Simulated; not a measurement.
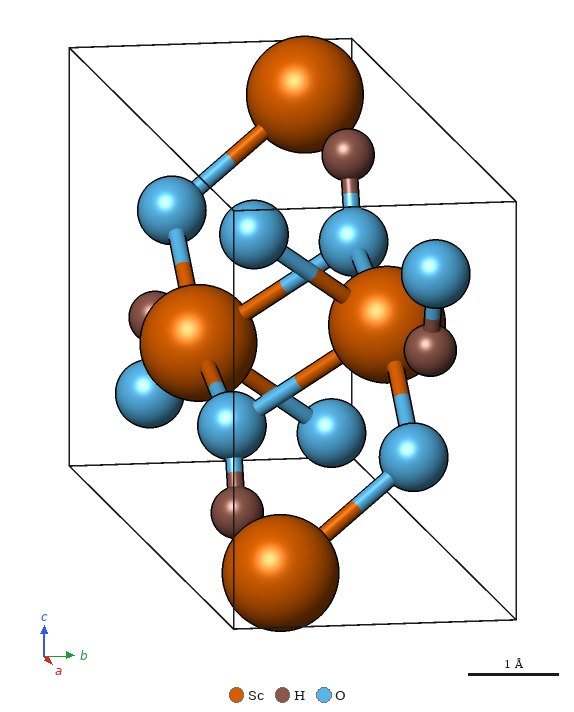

Crystal structure, ball-and-stick style, seen slightly off an axis. The frame is the conventional unit cell; atoms at its boundary are shown with their periodic copies.

Cell constants: a = 10.32 Å, b = 3.22 Å, c = 4.77 Å, α = 90.00°, β = 90.00°, γ = 90.00°.

The composition is ScHO$_{2}$.

> State the space group and its number.

Pnma (No. 62), with Sc on 4c, H on 4c, O on 4c and O on 4c.

> Give the coordination environment of H.

One O at about 1.0 Å.

> What extended units do the bonds make?

The bonds build a three-dimensional framework.

It goes back to a structure listed in the Materials Project. Earlier steps of the study may have refined or changed the cell and positions. It went into a calculation with the program.

The run behind this (16 atoms in its input) needed 27 s on one thread of Intel Xeon Platinum 8488C (Sapphire Rapids), with a peak memory of 0.87 GiB. The host was shared, so the time is rough. The program was a development build.
